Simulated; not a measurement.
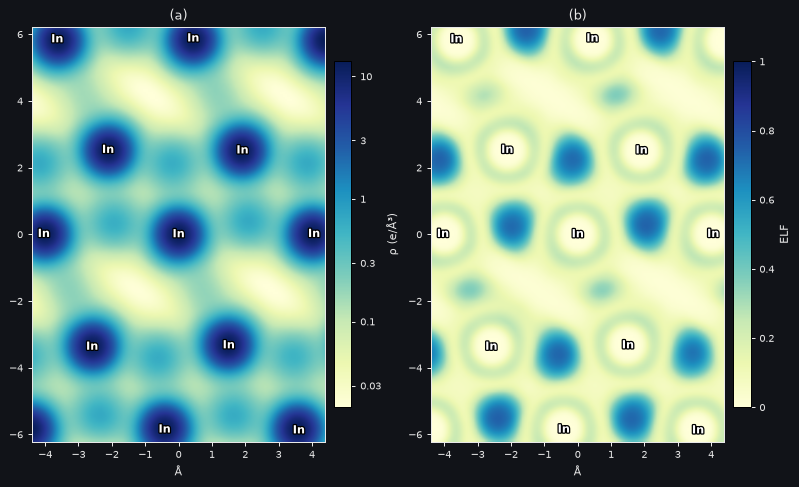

The picture shows: In16O23 (cell charge +1, with a compensating background) (cell with a defect). (a) valence pseudo-density; (b) electron localisation function on the (11̄0) plane of the calculation cell.

Spin-polarised.

Theory: DFT PBE, scalar-relativistic, plane waves, PAW.

Question: Describe what can be read from this map.

Answer:
- The section cuts through In sites.
- Atoms just off the plane (O, 0.8 Å away) can leave unmarked features too.
- Between the atoms the lowest density in this plane is 0.02 e/Å³.

Time and hardware: the PBE relaxation behind this needed 88 s of wall time on 4 threads of Intel Xeon 6975P-C (Granite Rapids). Shared host; development build.
